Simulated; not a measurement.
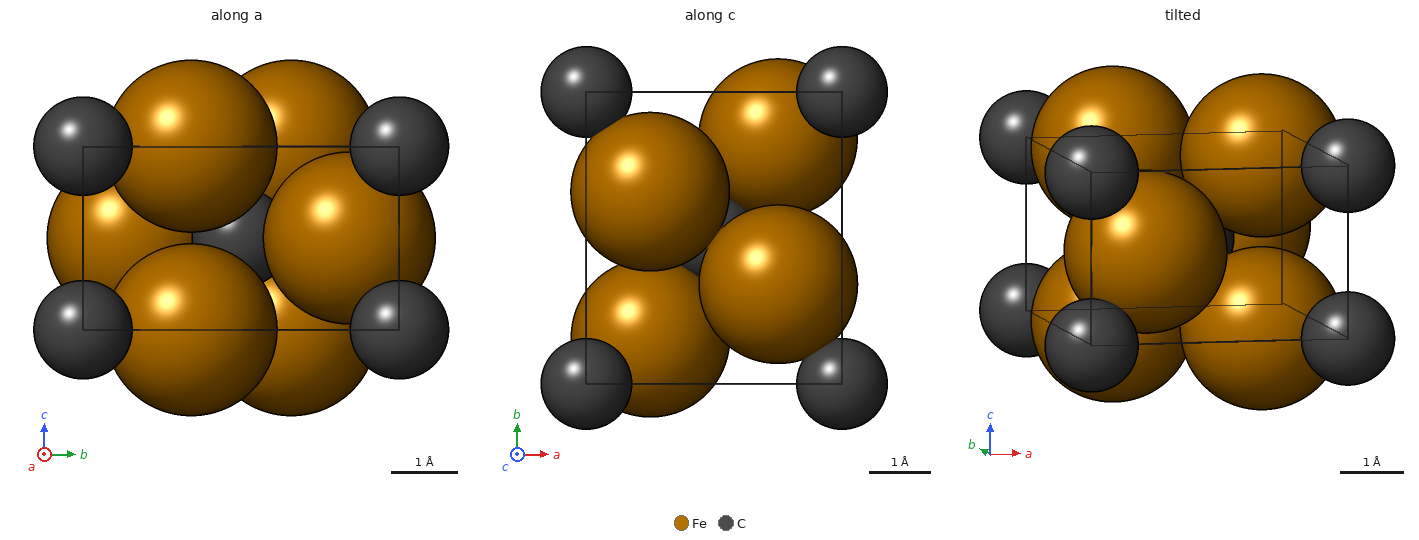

An orthographic space-filling view of the structure, along the a axis, along the c axis and slightly off an axis. Atoms at the boundary of the conventional unit cell (the box) are drawn once for each face, edge or corner they touch.

> What is the chemical formula?

Fe2C. The cell holds 4 Fe, 2 C, counting shared atoms by their share.

> To which lattice type does it belong?

Primitive orthorhombic.

> Give the space group.

Pnnm (No. 58), with Fe on 4g and C on 2a.

Provenance: an entry, possibly a prediction, of the Crystallography Open Database. It was relaxed at fixed volume with DFT r2SCAN, scalar-relativistic, plane waves, PAW.

Run time: the r2SCAN fixed-volume relaxation behind this (6 atoms in its input) took 90 s of wall time on 4 threads of Arm Neoverse V2, with a peak memory of 0.96 GiB. The host was shared with other jobs. The program was a development build.
